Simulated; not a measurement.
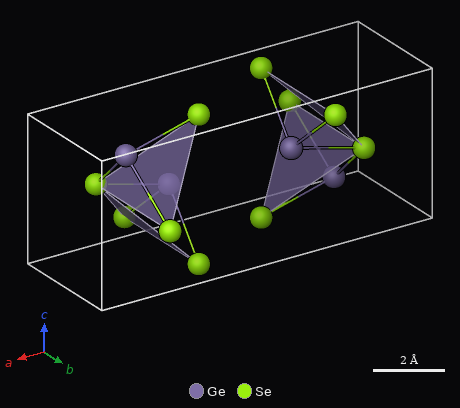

This is a crystal of GeSe (built on the database structure type) at its r2SCAN-relaxed geometry. The picture is a polyhedral view of the cell of the calculation, seen from a free direction.

Level of theory: DFT, HSE06, plane waves, PAW. Settings: plane-wave cutoff 420 eV; k-point mesh 2 × 4 × 4; occupations fixed; no spin polarisation.

Now this is done to it. The cell is strained by −2.0 % along c and none across it (volume −2.0 %). The atoms were relaxed with r2SCAN under that strain, and this is a single point on that geometry.

**What does the calculation give for the changed structure?**

The energy falls by 2.0 meV per atom. The pressure goes from −0.3 to 0.1 GPa. The principal stresses (compression positive) are 0.9 GPa along b and −0.3 GPa across it. The largest forces, 0.052 eV/Å, act on 4 Se atoms of the calculation's cell. The space group stays Pnma (No. 62).

The changed structure in the same view:

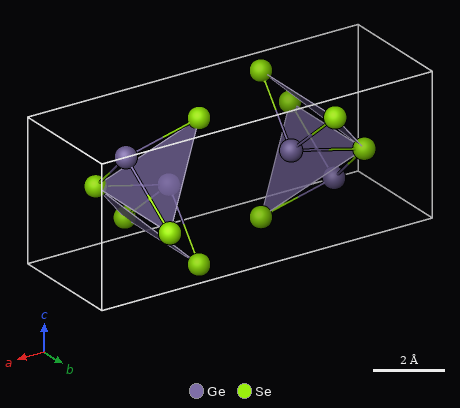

Limits of the set-up: without a dispersion correction the spacing of layers or molecules that only dispersion holds together is unreliable.

Run times: of two timed runs behind this (HSE06 single point; inputs of 8 atoms), the shorter took 76 s of wall time and the longer 99 s, on one NVIDIA H100 GPU, with 2 threads of AMD EPYC 7R13 (Zen 3). The hosts were shared with other jobs. The program was a development build.
